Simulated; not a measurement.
**InGaP2: geometry relaxation (part 1 of 2)**

- system: InGaP2 (4 atoms in the cell)
- method: DFT r2SCAN, scalar-relativistic, plane waves, PAW, no spin polarisation

The structure was made by swapping elements on the sites of another compound; it need not be a known phase. It belongs to a series of runs on one base structure; here: As -> P on all its sites, cell and atoms relaxed. Figures and captions count atoms from 1; the log counts them from 0 in places.

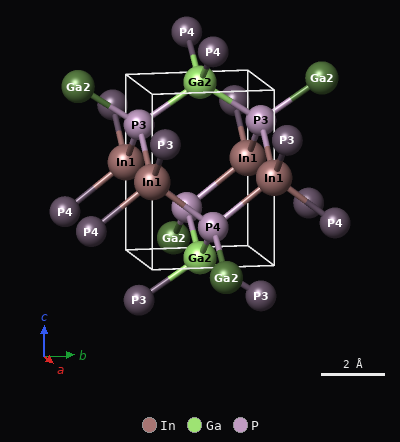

The input geometry (ball-and-stick view of the cell of the calculation, seen slightly off an axis; neighbours outside the cell are drawn fainter; atoms are numbered from 1 in the order of the input).

Results in brief

| quantity | value |
| --- | --- |
| outcome | converged |
| space group (tolerance 0.01 Å) | P-4m2 (115) |
| electrons treated | 36 |
| free energy | −10922.1084 eV |
| Fermi energy | 7.493 eV |
| gap on the k-point mesh | 1.36 eV |
| pressure | −0.01 GPa |
| final volume | 91.60 Å³ |
| largest force (length of the vector) at the end | 0.006 eV/Å |
| final cell | a = 4.003 Å, b = 4.003 Å, c = 5.718 Å, α = 90.00°, β = 90.00°, γ = 90.00° |
| hardware | 1 thread of Arm Neoverse V2, 24 GiB of memory available, shared host |
| wall time | 2.1 min |
| peak memory | 0.55 GiB |

The input
```yaml
crystal:
  lattice:
    - [4.0202819775, 0.0, 0.0]
    - [0.0, 4.0202819775, 0.0]
    - [0.0, 0.0, 5.732653267]
  atoms:
    - { symbol: In, position: [0.0, 0.0, 0.5] }
    - { symbol: Ga, position: [0.5, 0.5, 0.0] }
    - { symbol: P, position: [0.5, 0.0, 0.7698871156] }
    - { symbol: P, position: [0.0, 0.5, 0.2301128844] }
basis:
  ecutwfc: 500
kpoints:
  mp_grid: { grid: [8, 8, 6] }
hamiltonian:
  xc: r2scan
scf:
  occupations: { method: gaussian, width: 0.02 }
output:
  forces: true
  stress: true
  eigenvalues: true
  write_density: true
  write_potential: true
  elf: true
  volumetric_format: npy
relax:
  adjacent_minimum: "off"
  f_tol: 0.01
  max_steps: 60
  cell: { stress_tol: 0.1 }
```

Command:
```bash
dft run input.yaml --threads 1 --pin off --max-ram 2560MiB --backend cpu --events-out ev --progress --plain --runs-dir out
```

Output
```
Engine: dft, aarch64-unknown-linux-gnu
Pseudopotentials: kind: paw
Pseudopotential: In, paw, valence charge 13, recommended cutoff 500 eV (meta_gga), In.paw
Pseudopotential: Ga, paw, valence charge 13, recommended cutoff 500 eV (meta_gga), Ga.paw
Pseudopotential: P, paw, valence charge 5, recommended cutoff 500 eV (meta_gga), P.paw
Functional definition: r2SCAN
  parameter k0 = 0.174
  parameter k1 = 0.065
  parameter a1 = 4.9479
  exchange = r2scan_x(k0 = k0, k1 = k1, a1 = a1)
  correlation = r2scan_c
Crystal: 4 atoms, lattice volume = 92.655 Å³
Basis set: ecut = 500 eV, 2389 PW (Γ), exchange–correlation on 120×120×180 points (64 copies of the dense FFT grid, shifted against one another)
Bands: 22, of which v1, the nominal top of the filled ones, is band 18 counted from 1 (17 counted from 0)
Symmetry: 8 space group operations
Space group: P-4m2 (ITA 115), of the structure as read, at distance tolerance 4.5e-5 Å
k-points: 60 of 384 (time reversal used)
Non-local potential: In, projectors of the file, l = 0: 2, l = 1: 2, l = 2: 2, l = 3: 2
Non-local potential: Ga, projectors of the file, l = 0: 2, l = 1: 2, l = 2: 3, l = 3: 1
Non-local potential: P, projectors of the file, l = 0: 2, l = 1: 2, l = 2: 2
PAW form: soft (Blöchl's): semilocal exchange-correlation on the pseudo side does not see the compensation charge
PAW frozen core: In, regenerated for the run's functional (the file was generated under x = pbe(κ = 0.804, μ = 0.2195149727645171), c = pbe(β = 0.06672455060314922))
PAW frozen core: Ga, regenerated for the run's functional (the file was generated under x = pbe(κ = 0.804, μ = 0.2195149727645171), c = pbe(β = 0.06672455060314922))
PAW frozen core: P, regenerated for the run's functional (the file was generated under x = pbe(κ = 0.804, μ = 0.2195149727645171), c = pbe(β = 0.06672455060314922))
PAW one-centre angular grid: In, 590 points (default); XC on 289 of its mesh's 2783 points in the sphere
PAW one-centre angular grid: Ga, 590 points (default); XC on 160 Gauss nodes
PAW one-centre angular grid: P, 302 points (default); XC on 160 Gauss nodes
Initial density: superposition of atomic densities (neutral atoms: chi_scale 0, normalization atom), corrected by the library's trained network
Initial wavefunctions: pseudopotential atomic-orbital guess
Functional: x = r2scan, c = r2scan; τ floored in thin density (d = 2e-4 eV/Å³)
SCF iter   1: F=—  HF=-10922.090464 eV  |F-HF|=—  |Δ(HF+E_count)|=         —  Δρ=7.67e-3  dr2=3.49e-2  dr2_τ=1.74e-2  ethr=1.77e-3  ⟨swp⟩=6.9  Hψ=7234  notcnv=0
preconditioner: auto → Resta (q_TF=auto, 2.331 Å⁻¹)  ε∞=3.6  [insulator: Δε(μ)=1.230 eV  Ē_g=14.298 eV  σ=0.020 eV  W_gap=1.00  n_scr=20 (ndim 8)  ℏωp=23.1 eV  f_vac=0.018  D(μ)=0.00/eV (n_scr^D=0)  ε∞_Penn≈3.6]
SCF iter   2: F=—  HF=-10922.104949 eV  |F-HF|=—  |Δ(HF+E_count)|=   1.45e-2  Δρ=2.31e-3  dr2=3.10e-3  dr2_τ=1.79e-4  ethr=9.68e-5  ⟨swp⟩=3.0  Hψ=3333  notcnv=0
SCF iter   3: F=—  HF=-10922.104600 eV  |F-HF|=—  |Δ(HF+E_count)|=   3.49e-4  Δρ=1.63e-3  dr2=1.26e-3  dr2_τ=2.59e-5  ethr=8.61e-6  ⟨swp⟩=2.0  Hψ=2629  notcnv=0
SCF iter   4: F=—  HF=-10922.104761 eV  |F-HF|=—  |Δ(HF+E_count)|=   1.61e-4  Δρ=4.64e-4  dr2=1.44e-4  dr2_τ=2.88e-6  ethr=3.51e-6  ⟨swp⟩=2.3  Hψ=2419  notcnv=0
SCF iter   5: F=—  HF=-10922.104790 eV  |F-HF|=—  |Δ(HF+E_count)|=   2.97e-5  Δρ=7.15e-5  dr2=6.54e-6  dr2_τ=2.82e-7  ethr=4.01e-7  ⟨swp⟩=2.1  Hψ=2394  notcnv=0
SCF iter   6: F=—  HF=-10922.104795 eV  |F-HF|=—  |Δ(HF+E_count)|=   4.54e-6  Δρ=1.35e-5  dr2=3.49e-7  dr2_τ=4.49e-9  ethr=1.82e-8  ⟨swp⟩=2.4  Hψ=2028  notcnv=0
SCF iter   7: F=-10922.104795 eV  HF=-10922.104795 eV  |F-HF|=4.63e-9  |Δ(HF+E_count)|=   1.14e-7  Δρ=3.60e-6  dr2=1.55e-8  dr2_τ=8.05e-10  ethr=2.78e-10  ⟨swp⟩=12.1  Hψ=10774  notcnv=0
SCF 1 converged in 7 iterations: F = -10922.104795 eV  dr2 = 1.55e-8
  greatest PAW one-centre occupation: 0.994 electrons in one spin orbital (limit 2), on the Ga atom at site 1 (counted from 0), in its partial waves of l = 2
relax step   1: F+E_penalty+E_count = -10922.10479514 eV  Δ(F+E_penalty+E_count) = +0.000e0 eV  max|allowed force component| = 9.679e-2 eV/Å  Δτ_max = 0.0000 Å  P = -0.829 GPa  Ω = 92.655 Å³  (7 SCF iters, dr2 threshold 1.00e-7 eV, accepted)
Crystal: 4 atoms, lattice volume = 91.722 Å³
Basis set: ecut = 500 eV, 2357 PW (Γ), exchange–correlation on 120×120×180 points (64 copies of the dense FFT grid, shifted against one another)
Initial density: handed on by an earlier stage of this run
Initial wavefunctions: those handed on with the density
iter 1 solved again at ethr=7.73e-7 eV; its pass at ethr=3.10e-3 eV (dr2=2.78e-4 eV) is discarded
SCF iter   1: F=—  HF=-10922.106037 eV  |F-HF|=—  |Δ(HF+E_count)|=         —  Δρ=4.71e-4  dr2=2.72e-4  dr2_τ=7.63e-4  ethr=7.73e-7  ⟨swp⟩=3.0  Hψ=8302  notcnv=0
preconditioner: auto → Resta (q_TF=auto, 2.335 Å⁻¹)  ε∞=3.7  [insulator: Δε(μ)=1.342 eV  Ē_g=14.223 eV  σ=0.020 eV  W_gap=1.00  n_scr=20 (ndim 8)  ℏωp=23.3 eV  f_vac=0.010  D(μ)=0.00/eV (n_scr^D=0)  ε∞_Penn≈3.7]
SCF iter   2: F=—  HF=-10922.108484 eV  |F-HF|=—  |Δ(HF+E_count)|=   2.45e-3  Δρ=3.66e-4  dr2=1.93e-4  dr2_τ=1.41e-6  ethr=7.56e-7  ⟨swp⟩=2.2  Hψ=2524  notcnv=0
SCF iter   3: F=—  HF=-10922.108459 eV  |F-HF|=—  |Δ(HF+E_count)|=   2.56e-5  Δρ=1.30e-4  dr2=1.90e-5  dr2_τ=7.34e-7  ethr=5.35e-7  ⟨swp⟩=2.0  Hψ=1715  notcnv=0
SCF iter   4: F=—  HF=-10922.108463 eV  |F-HF|=—  |Δ(HF+E_count)|=   3.79e-6  Δρ=5.35e-5  dr2=1.90e-6  dr2_τ=3.31e-8  ethr=5.27e-8  ⟨swp⟩=2.0  Hψ=2400  notcnv=0
SCF iter   5: F=—  HF=-10922.108463 eV  |F-HF|=—  |Δ(HF+E_count)|=   2.51e-7  Δρ=2.75e-5  dr2=9.68e-7  dr2_τ=9.29e-9  ethr=1.11e-9  ⟨swp⟩=12.2  Hψ=12622  notcnv=0
SCF iter   6: F=-10922.108462 eV  HF=-10922.108462 eV  |F-HF|=1.37e-7  |Δ(HF+E_count)|=   4.56e-7  Δρ=1.84e-5  dr2=3.87e-7  dr2_τ=3.57e-9  ethr=1.11e-9  ⟨swp⟩=8.3  Hψ=9700  notcnv=0
SCF 2 converged in 6 iterations: F = -10922.108462 eV  dr2 = 3.87e-7
  greatest PAW one-centre occupation: 0.993 electrons in one spin orbital (limit 2), on the Ga atom at site 1 (counted from 0), in its partial waves of l = 2
relax step   2: F+E_penalty+E_count = -10922.10846226 eV  Δ(F+E_penalty+E_count) = -3.667e-3 eV  max|allowed force component| = 2.530e-2 eV/Å  Δτ_max = 0.0062 Å  P = -0.097 GPa  Ω = 91.722 Å³  energy of the carried Pulay correction = +1.563e-4 eV  (6 SCF iters, dr2 threshold 4.00e-7 eV, accepted)
Crystal: 4 atoms, lattice volume = 91.604 Å³
iter 1 solved again at ethr=4.30e-8 eV; its pass at ethr=3.10e-3 eV (dr2=1.55e-5 eV) is discarded
SCF iter   1: F=—  HF=-10922.108522 eV  |F-HF|=—  |Δ(HF+E_count)|=         —  Δρ=1.22e-4  dr2=1.53e-5  dr2_τ=2.45e-5  ethr=4.30e-8  ⟨swp⟩=3.1  Hψ=8137  notcnv=0
preconditioner: auto → Resta (q_TF=auto, 2.335 Å⁻¹)  ε∞=3.7  [insulator: Δε(μ)=1.357 eV  Ē_g=14.227 eV  σ=0.020 eV  W_gap=1.00  n_scr=20 (ndim 8)  ℏωp=23.3 eV  f_vac=0.010  D(μ)=0.00/eV (n_scr^D=0)  ε∞_Penn≈3.7]
SCF iter   2: F=—  HF=-10922.108574 eV  |F-HF|=—  |Δ(HF+E_count)|=   5.16e-5  Δρ=7.30e-5  dr2=5.41e-6  dr2_τ=7.45e-8  ethr=4.24e-8  ⟨swp⟩=2.0  Hψ=1817  notcnv=0
SCF iter   3: F=—  HF=-10922.108574 eV  |F-HF|=—  |Δ(HF+E_count)|=   5.98e-7  Δρ=2.26e-5  dr2=6.01e-7  dr2_τ=4.54e-8  ethr=1.50e-8  ⟨swp⟩=2.2  Hψ=1950  notcnv=0
SCF iter   4: F=—  HF=-10922.108574 eV  |F-HF|=—  |Δ(HF+E_count)|=   5.52e-8  Δρ=1.12e-5  dr2=9.73e-8  dr2_τ=1.69e-9  ethr=1.67e-9  ⟨swp⟩=2.0  Hψ=2382  notcnv=0
SCF iter   5: F=-10922.108574 eV  HF=-10922.108574 eV  |F-HF|=1.94e-8  |Δ(HF+E_count)|=   3.02e-9  Δρ=4.86e-6  dr2=2.91e-8  dr2_τ=3.18e-10  ethr=1.11e-10  ⟨swp⟩=10.4  Hψ=10397  notcnv=0
SCF 3 converged in 5 iterations: F = -10922.108574 eV  dr2 = 2.91e-8
relax step   3: F+E_penalty+E_count = -10922.10857407 eV  Δ(F+E_penalty+E_count) = -1.118e-4 eV  max|allowed force component| = 5.511e-3 eV/Å  Δτ_max = 0.0024 Å  P = -0.008 GPa  Ω = 91.604 Å³  energy of the carried Pulay correction = +1.762e-4 eV  (5 SCF iters, dr2 threshold 4.00e-8 eV, accepted)
Initial wavefunctions: pseudopotential atomic-orbital guess (no wavefunctions were taken with the density)
iter 1 solved again at ethr=6.99e-7 eV; its pass at ethr=3.10e-3 eV (dr2=2.52e-4 eV) is discarded
SCF iter   1: F=—  HF=-10922.108410 eV  |F-HF|=—  |Δ(HF+E_count)|=         —  Δρ=1.15e-5  dr2=4.70e-8  dr2_τ=3.70e-8  ethr=6.99e-7  ⟨swp⟩=3.5  Hψ=10779  notcnv=0
eigensolver tolerance schedule: the retry pair's looser diagonalisation over-reported the residual by 5351.53 of it (diagonalisation noise at an unbounded share of the residual, at the tolerance the schedule requests for it); recorded, not acted on — ethr = c·dr2/N_el stays at c = 1.0e-1
preconditioner: auto → Resta (q_TF=auto, 2.335 Å⁻¹)  ε∞=3.7  [insulator: Δε(μ)=1.359 eV  Ē_g=14.227 eV  σ=0.020 eV  W_gap=1.00  n_scr=20 (ndim 8)  ℏωp=23.3 eV  f_vac=0.011  D(μ)=0.00/eV (n_scr^D=0)  ε∞_Penn≈3.7]
SCF iter   2: F=—  HF=-10922.108407 eV  |F-HF|=—  |Δ(HF+E_count)|=   2.41e-6  Δρ=8.16e-6  dr2=2.52e-8  dr2_τ=1.75e-9  ethr=1.31e-10  ⟨swp⟩=3.1  Hψ=3108  notcnv=0
SCF iter   3: F=—  HF=-10922.108407 eV  |F-HF|=—  |Δ(HF+E_count)|=   1.42e-8  Δρ=2.20e-6  dr2=2.47e-9  dr2_τ=1.54e-10  ethr=7.01e-11  ⟨swp⟩=2.0  Hψ=2230  notcnv=0
SCF iter   4: F=—  HF=-10922.108407 eV  |F-HF|=—  |Δ(HF+E_count)|=  4.42e-10  Δρ=5.47e-7  dr2=2.20e-10  dr2_τ=5.83e-12  ethr=6.87e-12  ⟨swp⟩=2.0  Hψ=2390  notcnv=0
SCF iter   5: F=-10922.108407 eV  HF=-10922.108407 eV  |F-HF|=8.19e-11  |Δ(HF+E_count)|=  1.64e-10  Δρ=3.96e-7  dr2=6.66e-11  dr2_τ=4.33e-12  ethr=1.00e-12  ⟨swp⟩=8.2  Hψ=8288  notcnv=0
SCF 4 converged in 5 iterations: F = -10922.108407 eV  dr2 = 6.66e-11
relax step   4: F+E_penalty+E_count = -10922.10840734 eV  Δ(F+E_penalty+E_count) = +1.667e-4 eV  max|allowed force component| = 5.521e-3 eV/Å  Δτ_max = 0.0000 Å  P = -0.009 GPa  Ω = 91.604 Å³  stress off target by 1.15e-2 GPa  SCF on the basis re-selected at this cell (its energy is not comparable with the rows above)  (5 SCF iters)
```
